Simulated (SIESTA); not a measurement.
# A series of single points on TiAl3

System: TiAl3 (4 atoms in the cell).
Method: Kohn-Sham DFT of a periodic cell, PBEsol, PseudoDojo 0.4 standard, converted to PSML, no spin polarisation (SIESTA 5.4.2).

The 7 runs differ only in the geometry, by an even scaling of the cell at fixed fractional positions. The structure derives from a Materials Project entry.

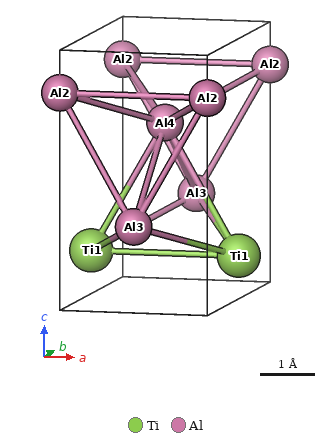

Figure 1. The structure of run 4 (ball-and-stick view of the cell of the calculation, seen slightly off an axis; atoms are numbered from 1 in the order of the input). An atom can appear more than once, as a periodic image.

### Input of run 4
```
SystemName                      TiAl3
SystemLabel                     TiAl3
NumberOfSpecies                 2
NumberOfAtoms                   4
%block ChemicalSpeciesLabel
  1  22 Ti
  2  13 Al
%endblock ChemicalSpeciesLabel

LatticeConstant                 1.0 Ang
%block LatticeVectors
     2.8396770000     0.0000000000     0.0000000000
     0.0000000000     4.6812640000     0.0000000000
     0.0000000000     0.0000000000     4.9007420000
%endblock LatticeVectors
AtomicCoordinatesFormat         Fractional
%block AtomicCoordinatesAndAtomicSpecies
     0.0000000000     0.5000000000     0.1659160000  1  Ti
     0.0000000000     0.0000000000     0.8359000000  2  Al
     0.5000000000     0.0000000000     0.3309120000  2  Al
     0.5000000000     0.5000000000     0.6672710000  2  Al
%endblock AtomicCoordinatesAndAtomicSpecies

%block kgrid.MonkhorstPack
    9   0   0  0.0
    0   6   0  0.0
    0   0   6  0.0
%endblock kgrid.MonkhorstPack
XC.Functional                   GGA
XC.Authors                      PBEsol
PAO.BasisSize                   DZP
PAO.EnergyShift                 0.003 Ry
Mesh.Cutoff                     800 Ry
OccupationFunction              FD
ElectronicTemperature           0.05 eV
MaxSCFIterations                120
SCF.MustConverge                false
SCF.Mixer.Method                Pulay
SCF.Mixer.Weight                0.25
SCF.Mixer.History               8
SCF.DM.Tolerance                5.0e-05
SCF.H.Tolerance                 1.0e-03 eV
WriteForces                     true
Charge.Mulliken                 end
Charge.Hirshfeld                end
Charge.Voronoi                  end
SaveRho                         true
SaveElectrostaticPotential      true
%block PAO.Basis
  Ti 5
  n=3 0 2
    3.151 0.000
  n=4 0 2
    8.703 0.000
  n=3 1 2
    3.568 0.000
  n=4 1 1
    8.703
  n=3 2 2
    6.267 0.000
%endblock PAO.Basis
```

Command:
```bash
siesta TiAl3.fdf > TiAl3.out 2>&1
```

Lattice vectors (Å) and fractional positions of run 4:
```
   2.839677    0.000000    0.000000
   0.000000    4.681264    0.000000
   0.000000    0.000000    4.900742
Ti  0.000000  0.500000  0.165916
Al  0.000000  0.000000  0.835900
Al  0.500000  0.000000  0.330912
Al  0.500000  0.500000  0.667271
```

Run 6 has the same physical settings and fractional positions; its lattice vectors (Å) are:
```
   2.877045    0.000000    0.000000
   0.000000    4.742867    0.000000
   0.000000    0.000000    4.965233
```

### Results, with one run withheld

| run | volume per atom (Å³) | free energy per atom, from the lowest run given (meV) | pressure (GPa) |
| --- | --- | --- | --- |
| 1 | 15.310 | 9.42 | 4.88 |
| 2 | 15.635 | 2.20 | 2.29 |
| 3 | 15.961 | 0.00 | −0.06 |
| 4 | 16.287 | 2.30 | −2.15 |
| 5 | 16.612 | 8.63 | −4.01 |
| 6 | 16.938 | ? | ? |
| 7 | 17.264 | 31.77 | −7.22 |

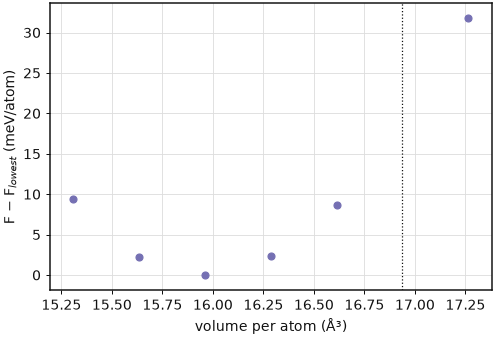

Figure 2. Free energy per atom of the runs given; the dotted line marks run 6.

What should run 6 give?

A cubic polynomial in V^(−2/3) (the Birch–Murnaghan form), fitted to the 6 runs given, misses them by under 0.01 meV per atom. With x = V^(−2/3) − 0.15647 Å⁻², it reads F = 0.87258 − 1308.5 x + 4.8648e+05 x² + 6.8078e+05 x³ (meV per atom). At run 6 it gives 18.58 meV per atom, and the run itself gives 18.56. The slope of the fit gives a pressure −dF/dV of −5.72 GPa there, and the run prints −5.71 GPa. The fit has its minimum at 15.951 Å³ per atom, where V d²F/dV² gives 109 GPa. Cell shape and fractional positions are held, so this is the stiffness under even scaling; the relaxed bulk modulus wasn't computed.

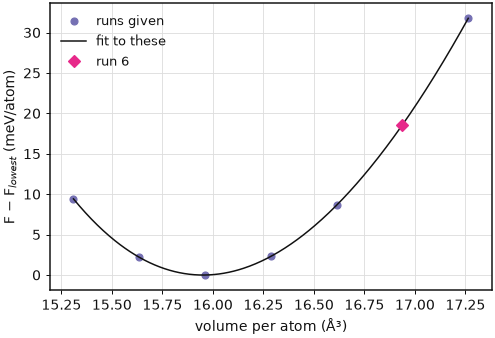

Figure 3. The fit and the withheld run.

### Some lines of the output (run 6)
```
[...]
outcell: Cell volume (Ang**3)        :     67.7528
stepf: Fermi-Dirac step function
siesta: Etot    =     -1803.003870
siesta: FreeEng =     -1803.023468
        iscf     Eharris(eV)        E_KS(eV)     FreeEng(eV)     dDmax    Ef(eV) dHmax(eV)
siesta: E_KS(eV) =            -1803.5678
siesta: E_KS - E_eggbox =     -1803.5678
siesta: Etot    =     -1803.567768
siesta: FreeEng =     -1803.590306
siesta:         Fermi =      -6.433980
siesta: Cell volume =         67.752801 Ang**3
    Orbital volume contribution        =           6.984124 eV
```

Notes: Points of doubt noted for this run: mulliken charges of long orbitals. With a small basis of atomic orbitals these values can differ much from converged plane-wave results.

Time and hardware: 7 timed runs behind this (PBEsol single point; inputs of 4 atoms) needed 2.7 to 3.2 min of wall time each (median 3 min), on one thread of AMD EPYC 9R45 (Zen 5). The hosts were shared, so the times are rough.
